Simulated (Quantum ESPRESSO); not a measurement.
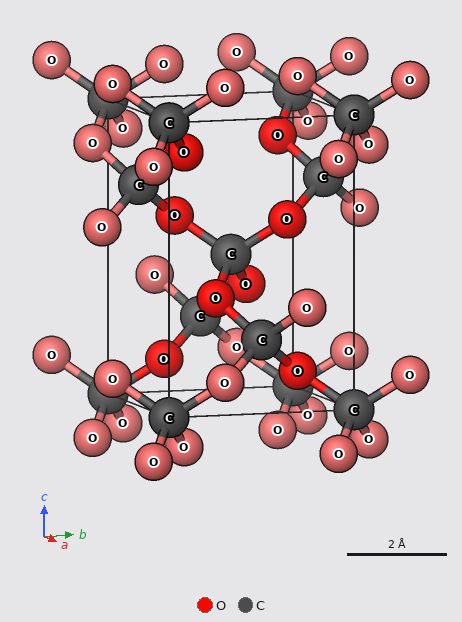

Fig. 1: The structure (ball-and-stick view of the cell 2 times as large as that of the calculation, set on its symmetry axes, seen slightly off an axis; neighbours outside the cell are drawn fainter). An atom can appear more than once, as a periodic image. Near neighbours in the periodic cell (some may lie outside the picture): O has 2 C at 1.40 Å; C has 4 O at 1.40 Å.

**Run report: CO2, band-structure run**

System: CO2 (I-42d, 6 atoms in the cell).
Method: Kohn-Sham DFT of a periodic cell, r2SCAN, SG15 PBE 1.2, no spin polarisation (Quantum ESPRESSO 7.5).

The structure derives from a Materials Project entry.

**The program's output**
```
This program is part of the open-source Quantum ESPRESSO suite
     for quantum simulation of materials; please cite
         "P. Giannozzi et al., J. Phys.:Condens. Matter 21 395502 (2009);
         "P. Giannozzi et al., J. Phys.:Condens. Matter 29 465901 (2017);
         "P. Giannozzi et al., J. Chem. Phys. 152 154105 (2020);
          URL
     in publications or presentations arising from this work. More details at

     IMPORTANT: XC functional enforced from input :
     Exchange-correlation= R2SCAN
                           (   0   0   0   0   0 497 498)
     Any further DFT definition will be discarded
     Please, verify this is what you really want

     K-points division:     npool     =       4
     Subspace diagonalization in iterative solution of the eigenvalue problem:
     a serial algorithm will be used

     G-vector sticks info
     --------------------
     sticks:   dense  smooth     PW     G-vecs:    dense   smooth      PW
     Sum        1689    1689    515                35307    35307    6147

     Using Slab Decomposition

     bravais-lattice index     =            0
     lattice parameter (alat)  =       8.0000  a.u.
     unit-cell volume          =     317.2651 (a.u.)^3
     number of atoms/cell      =            6
     number of atomic types    =            2
     number of electrons       =        32.00
     number of Kohn-Sham states=           24
     kinetic-energy cutoff     =      88.0000  Ry
     charge density cutoff     =     352.0000  Ry
     scf convergence threshold =      1.0E-08
     mixing beta               =       0.5000
     number of iterations used =            8  plain     mixing
     Exchange-correlation= R2SCAN
                           (   0   0   0   0   0 497 498)

     celldm(1)=   8.000000  celldm(2)=   0.000000  celldm(3)=   0.000000
     celldm(4)=   0.000000  celldm(5)=   0.000000  celldm(6)=   0.000000

     crystal axes: (cart. coord. in units of alat)
               a(1) = (  -0.466462   0.466462   0.711968 )
               a(2) = (   0.466462  -0.466462   0.711968 )
               a(3) = (   0.466462   0.466462  -0.711968 )

     reciprocal axes: (cart. coord. in units 2 pi/alat)
               b(1) = (  0.000000  1.071899  0.702279 )
               b(2) = (  1.071899  0.000000  0.702279 )
               b(3) = (  1.071899  1.071899  0.000000 )

     PseudoPot. # 1 for O  read from file:
     O_ONCV_PBE-1.2.upf
     Pseudo is Norm-conserving, Zval =  6.0
     Generated using ONCVPSP code by D. R. Hamann
     Using radial grid of  602 points,  4 beta functions with:
                l(1) =   0
                l(2) =   0
                l(3) =   1
                l(4) =   1

     PseudoPot. # 2 for C  read from file:
     C_ONCV_PBE-1.2.upf
     Pseudo is Norm-conserving, Zval =  4.0
     Generated using ONCVPSP code by D. R. Hamann
     Using radial grid of  602 points,  4 beta functions with:
                l(1) =   0
                l(2) =   0
                l(3) =   1
                l(4) =   1

     atomic species   valence    mass     pseudopotential
     O                 6.00    15.99900     O ( 1.00)
     C                 4.00    12.01100     C ( 1.00)

     No symmetry found

   Cartesian axes

     site n.     atom                  positions (alat units)
         1        O      tau(   1) = (   0.3123409   0.2332308   0.8899600  )
         2        O      tau(   2) = (   0.1541208   0.2332308   0.1779920  )
         3        O      tau(   3) = (   0.6996925   0.1541208  -0.1779920  )
         4        O      tau(   4) = (  -0.2332308   0.3123409   0.5339760  )
         5        C      tau(   5) = (   0.0000000   0.0000000   0.0000000  )
         6        C      tau(   6) = (   0.0000000   0.4664617   0.3559840  )

     number of k points=   172  Fermi-Dirac smearing, width (Ry)=  0.0037

     Number of k-points >= 100: set verbosity='high' to print them.

     Dense  grid:    35307 G-vectors     FFT dimensions: (  48,  48,  48)

     WARNING: libxc functional with ID  497 depends
      on external parameters: check the user_guide of
      QE if you need to modify them or to check their
      default values.

     WARNING: libxc functional with ID  498 depends
      on external parameters: check the user_guide of
      QE if you need to modify them or to check their
      default values.

     Initial potential from superposition of free atoms

     starting charge      31.9823, renormalised to      32.0000
     Starting wfcs are random

     Self-consistent Calculation

     iteration #  1     ecut=    88.00 Ry     beta= 0.50
     Davidson diagonalization with overlap
     ethr =  1.00E-02,  avg # of iterations = 10.6

     total energy              =    -150.15592648 Ry
     estimated scf accuracy    <      48.79757975 Ry

     iteration #  2     ecut=    88.00 Ry     beta= 0.50
     Davidson diagonalization with overlap
     ethr =  1.00E-02,  avg # of iterations =  1.0

     total energy              =    -150.35528873 Ry
     estimated scf accuracy    <       9.43873864 Ry

     iteration #  3     ecut=    88.00 Ry     beta= 0.50
     Davidson diagonalization with overlap
     ethr =  1.00E-02,  avg # of iterations =  1.0

     total energy              =    -150.36719922 Ry
     estimated scf accuracy    <       0.32735056 Ry

     iteration #  4     ecut=    88.00 Ry     beta= 0.50
     Davidson diagonalization with overlap
     ethr =  1.02E-03,  avg # of iterations =  1.1

     total energy              =    -150.36850406 Ry
     estimated scf accuracy    <       0.00209243 Ry

     iteration #  5     ecut=    88.00 Ry     beta= 0.50
     Davidson diagonalization with overlap
     c_bands:  1 eigenvalues not converged
     ethr =  6.54E-06,  avg # of iterations = 13.6

     total energy              =    -150.36878863 Ry
     estimated scf accuracy    <       0.00021128 Ry

     iteration #  6     ecut=    88.00 Ry     beta= 0.50
     Davidson diagonalization with overlap
     ethr =  6.60E-07,  avg # of iterations =  1.5

     total energy              =    -150.36879279 Ry
     estimated scf accuracy    <       0.00004539 Ry

     iteration #  7     ecut=    88.00 Ry     beta= 0.50
     Davidson diagonalization with overlap
     ethr =  1.42E-07,  avg # of iterations =  1.0

     total energy              =    -150.36879305 Ry
     estimated scf accuracy    <       0.00000030 Ry

     iteration #  8     ecut=    88.00 Ry     beta= 0.50
     Davidson diagonalization with overlap
     ethr =  9.39E-10,  avg # of iterations =  2.0

     total energy              =    -150.36879308 Ry
     estimated scf accuracy    <       0.00000006 Ry

     iteration #  9     ecut=    88.00 Ry     beta= 0.50
     Davidson diagonalization with overlap
     ethr =  1.84E-10,  avg # of iterations =  1.2

     End of self-consistent calculation

     Number of k-points >= 100: set verbosity='high' to print the bands.

     the Fermi energy is    10.6087 ev

!    total energy              =    -150.36879309 Ry
     estimated scf accuracy    <          8.7E-09 Ry
     smearing contrib. (-TS)   =       0.00000000 Ry
     internal energy E=F+TS    =    -150.36879309 Ry

     The total energy is F=E-TS. E is the sum of the following terms:
     one-electron contribution =     -48.33879687 Ry
     hartree contribution      =      42.82575918 Ry
     xc contribution           =     -35.15831955 Ry
     ewald contribution        =    -109.69743584 Ry

     convergence has been achieved in   9 iterations

     Forces acting on atoms (cartesian axes, Ry/au):

     atom    1 type  1   force =     0.00614882   -0.00000002   -0.00000052
     atom    2 type  1   force =    -0.00614904    0.00000039    0.00000005
     atom    3 type  1   force =     0.00000022   -0.00614807    0.00000003
     atom    4 type  1   force =    -0.00000001    0.00614788   -0.00000032
     atom    5 type  2   force =    -0.00000002    0.00000005   -0.00000000
     atom    6 type  2   force =     0.00000003   -0.00000024    0.00000076

     Total force =     0.012297     Total SCF correction =     0.000004

     Computing stress (Cartesian axis) and pressure

          total   stress  (Ry/bohr**3)                   (kbar)     P=      -73.65
  -0.00045841  -0.00000000  -0.00000001          -67.44       -0.00       -0.00
  -0.00000000  -0.00045843  -0.00000000           -0.00      -67.44       -0.00
  -0.00000001  -0.00000000  -0.00058509           -0.00       -0.00      -86.07

=------------------------------------------------------------------------------=
   JOB DONE.
=------------------------------------------------------------------------------=
```

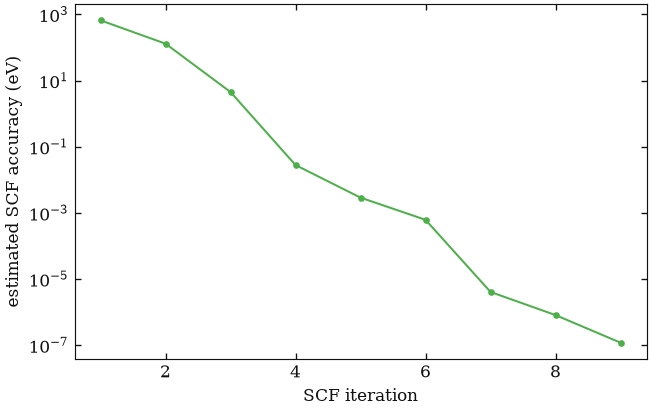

Fig. 2: Convergence of the self-consistent field: estimated SCF accuracy against the iteration. The field takes 9 iterations in all.

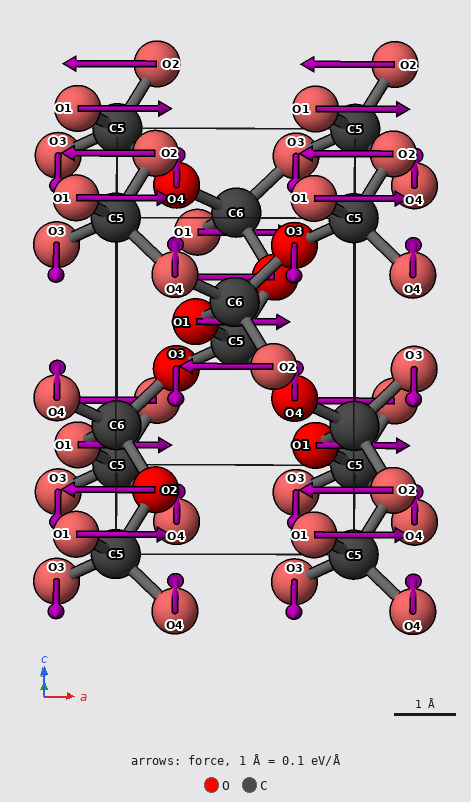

Fig. 3: Forces on the atoms as pink arrows (ball-and-stick view of the cell 2 times as large as that of the calculation, set on its symmetry axes, seen at an oblique angle; neighbours outside the cell are drawn fainter; atoms are numbered from 1 in the order of the input). The largest act on all 4 O atoms (0.16 eV/Å). The geometry is not a stationary point of this energy.

This output came from the following input.

**The input**
```
&CONTROL
  calculation = 'scf'
  prefix = 'pwscf'
  outdir = './tmp'
  pseudo_dir = './pseudo'
  tprnfor = .true.
  tstress = .true.
  disk_io = 'low'
/
&SYSTEM
  ibrav = 0
  celldm(1) = 8
  nat = 6
  ntyp = 2
  ecutwfc = 88
  nbnd = 24
  input_dft = 'r2scan'
  occupations = 'smearing'
  smearing = 'fd'
  degauss = 0.00367493
  nosym = .true.
/
&ELECTRONS
  conv_thr = 1d-08
  electron_maxstep = 120
  mixing_beta = 0.5
/
ATOMIC_SPECIES
O     15.9990 O_ONCV_PBE-1.2.upf
C     12.0110 C_ONCV_PBE-1.2.upf
CELL_PARAMETERS alat
 -0.4664616501130   0.4664616501130   0.7119680179672
  0.4664616501130  -0.4664616501130   0.7119680179672
  0.4664616501130   0.4664616501130  -0.7119680179672
ATOMIC_POSITIONS crystal
O      0.8750000000    0.9597980000    0.5847980000
O      0.3750000000    0.2902020000    0.4152020000
O      0.0402020000    0.6250000000    0.9152020000
O      0.7097980000    0.1250000000    0.0847980000
C      0.0000000000    0.0000000000    0.0000000000
C      0.7500000000    0.2500000000    0.5000000000
K_POINTS automatic
7 7 7 0 0 0
```

**File bands.in**
```
&CONTROL
  calculation = 'bands'
  prefix = 'pwscf'
  outdir = './tmp'
  pseudo_dir = './pseudo'
  disk_io = 'low'
  verbosity = 'high'
/
&SYSTEM
  ibrav = 0
  celldm(1) = 8
  nat = 6
  ntyp = 2
  ecutwfc = 88
  nbnd = 24
  input_dft = 'r2scan'
  occupations = 'smearing'
  smearing = 'fd'
  degauss = 0.00367493
  nosym = .true.
/
&ELECTRONS
  conv_thr = 1d-08
  electron_maxstep = 120
  mixing_beta = 0.5
  diago_full_acc = .true.
  startingwfc = 'random'
/
ATOMIC_SPECIES
O     15.9990 O_ONCV_PBE-1.2.upf
C     12.0110 C_ONCV_PBE-1.2.upf
CELL_PARAMETERS alat
 -0.4664616501130   0.4664616501130   0.7119680179672
  0.4664616501130  -0.4664616501130   0.7119680179672
  0.4664616501130   0.4664616501130  -0.7119680179672
ATOMIC_POSITIONS crystal
O      0.8750000000    0.9597980000    0.5847980000
O      0.3750000000    0.2902020000    0.4152020000
O      0.0402020000    0.6250000000    0.9152020000
O      0.7097980000    0.1250000000    0.0847980000
C      0.0000000000    0.0000000000    0.0000000000
C      0.7500000000    0.2500000000    0.5000000000
K_POINTS crystal
60
 0.0000000000  0.0000000000  0.0000000000 1
 0.0714285714 -0.0714285714  0.0000000000 1
 0.1428571429 -0.1428571429  0.0000000000 1
 0.2142857143 -0.2142857143  0.0000000000 1
 0.2857142857 -0.2857142857  0.0000000000 1
 0.3571428571 -0.3571428571  0.0000000000 1
 0.4285714286 -0.4285714286  0.0000000000 1
 0.5000000000 -0.5000000000  0.0000000000 1
 0.5000000000 -0.5000000000  0.0715417678 1
 0.5000000000 -0.5000000000  0.1430835357 1
 0.5000000000 -0.5000000000  0.2146253035 1
 0.4524375506 -0.4524375506  0.2621877529 1
 0.4048751012 -0.4048751012  0.3097502023 1
 0.3573126517 -0.3573126517  0.3573126517 1
 0.3126485703 -0.3126485703  0.3126485703 1
 0.2679844888 -0.2679844888  0.2679844888 1
 0.2233204073 -0.2233204073  0.2233204073 1
 0.1786563259 -0.1786563259  0.1786563259 1
 0.1339922444 -0.1339922444  0.1339922444 1
 0.0893281629 -0.0893281629  0.0893281629 1
 0.0446640815 -0.0446640815  0.0446640815 1
 0.0000000000  0.0000000000  0.0000000000 1
 0.0714285714  0.0714285714 -0.0714285714 1
 0.1428571429  0.1428571429 -0.1428571429 1
 0.2142857143  0.2142857143 -0.2142857143 1
 0.2857142857  0.2857142857 -0.2857142857 1
 0.3571428571  0.3571428571 -0.3571428571 1
 0.4285714286  0.4285714286 -0.4285714286 1
 0.5000000000  0.5000000000 -0.5000000000 1
 0.5475624494  0.4524375506 -0.4524375506 1
 0.5951248988  0.4048751012 -0.4048751012 1
 0.6426873483  0.3573126517 -0.3573126517 1
 0.6070155112  0.2679844888 -0.2679844888 1
 0.5713436741  0.1786563259 -0.1786563259 1
 0.5356718371  0.0893281629 -0.0893281629 1
 0.5000000000  0.0000000000  0.0000000000 1
 0.5416666667 -0.0416666667 -0.0416666667 1
 0.5833333333 -0.0833333333 -0.0833333333 1
 0.6250000000 -0.1250000000 -0.1250000000 1
 0.6666666667 -0.1666666667 -0.1666666667 1
 0.7083333333 -0.2083333333 -0.2083333333 1
 0.7500000000 -0.2500000000 -0.2500000000 1
 0.7558957828 -0.1725624494 -0.2916666667 1
 0.7617915655 -0.0951248988 -0.3333333333 1
 0.7676873483 -0.0176873483 -0.3750000000 1
 0.7735831310  0.0597502023 -0.4166666667 1
 0.7794789138  0.1371877529 -0.4583333333 1
 0.7853746965  0.2146253035 -0.5000000000 1
 0.7378122471  0.2621877529 -0.5000000000 1
 0.6902497977  0.3097502023 -0.5000000000 1
 0.6426873483  0.3573126517 -0.5000000000 1
 0.5951248988  0.4048751012 -0.5000000000 1
 0.5475624494  0.4524375506 -0.5000000000 1
 0.5000000000  0.5000000000 -0.5000000000 1
 0.5000000000 -0.5000000000  0.0000000000 1
 0.5500000000 -0.4500000000 -0.0500000000 1
 0.6000000000 -0.4000000000 -0.1000000000 1
 0.6500000000 -0.3500000000 -0.1500000000 1
 0.7000000000 -0.3000000000 -0.2000000000 1
 0.7500000000 -0.2500000000 -0.2500000000 1
```

Launched with:
```bash
OMP_NUM_THREADS=1 mpirun -n 4 pw.x -nk 4 -in pw.in > pw.out
OMP_NUM_THREADS=1 mpirun -n 4 pw.x -nk 4 -in bands.in > bands.out
```

**Key numbers**

| quantity | value |
| --- | --- |
| outcome | converged |
| space group (tolerance 0.01 Å) | I-42d (122) |
| electrons treated | 32 |
| free energy | −2045.8717 eV |
| Fermi energy | 10.609 eV |
| gap on the k-point mesh | 8.48 eV |
| gap on the band path | 8.47 eV |
| pressure | −7.36 GPa |
| largest force (length of the vector) | 0.158 eV/Å |
| hardware | 4 threads of Intel Xeon (Granite Rapids), 128 GiB of memory available, shared host |
| wall time | 3.3 min (CPU time 13 min) |
| peak memory | 0.68 GiB |

**Remarks**

Further notes kept with the run: potentials made for another functional. Points of doubt noted for this run: potentials made for another functional. The cell is under a tension of 7.4 GPa at this level, so it is not at its equilibrium volume.
